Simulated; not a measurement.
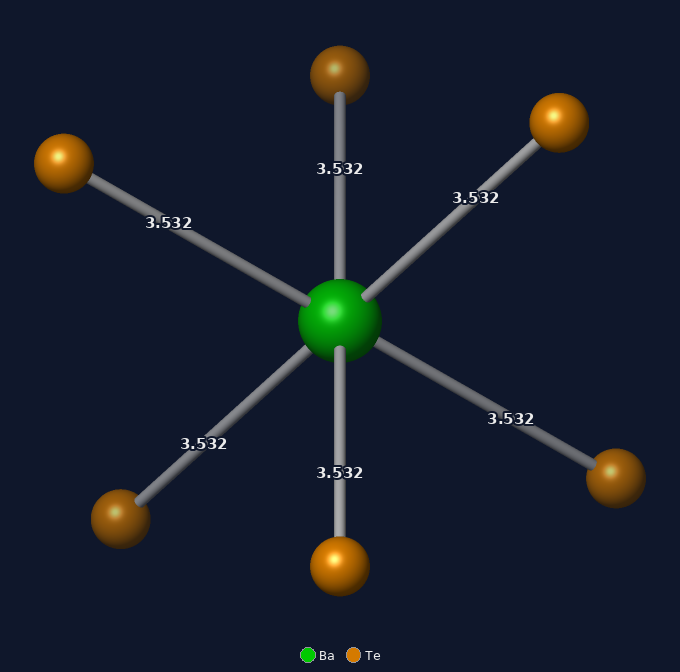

The surroundings of site Ba1 (at 0.000, 0.000, 0.000) in BaTe (Fm-3m, No. 225), with bond lengths in Å.

Source of the atomic positions: a calculation's input that goes back to an entry of the Crystallography Open Database (an earlier step may have relaxed or displaced it).

```xyz
8
Lattice="7.0645 0.0000 0.0000 0.0000 7.0645 0.0000 0.0000 0.0000 7.0645" Properties=species:S:1:pos:R:3 pbc="T T T"
Ba    0.0000    0.0000    0.0000
Te    3.5323    0.0000    0.0000
Ba    0.0000    3.5323    3.5323
Te    3.5323    3.5323    3.5323
Ba    3.5323    0.0000    3.5323
Te    0.0000    0.0000    3.5323
Ba    3.5323    3.5323    0.0000
Te    0.0000    3.5323    0.0000
```

Bond valence s = exp((R0 − d)/b), R0 fitted to published crystal structures with b = 0.37 Å; R0 in Å: Ba2+–Te 3.045.

Calculate the bond-valence sum of Ba1 from the bonds drawn.

Answer. 6 × 0.268 = 1.61 v.u., against a formal valence of 2: underbonded (bonds long for this ion) by 0.39.

And over the whole structure?

Answer.
```csv
site,"x, y, z",formal valence,bond-valence sum,difference
Ba1,"0.000, 0.000, 0.000",+2,1.61,-0.39
Te1,"0.500, 0.000, 0.000",−2,1.61,-0.39
```

These sums include all anions within 5 Å. The global instability index (root mean square of the differences over all atoms) is 0.39 v.u.: above 0.2, which by the usual rule of thumb marks a strained structure, or a parameter that doesn't suit the bond. The cell was not relaxed for this table, and a volume that is off by a few per cent shifts all sums together.

The PBE single point behind this (2 atoms in its input) needed 18 s of wall time on one thread of Intel Xeon Platinum 8488C (Sapphire Rapids). The command was `dft run input.yaml --threads 1 --pin off --max-ram 2560MiB --backend cpu --events-out ev --progress --plain --runs-dir out`. The host was shared, and the program was a development build.
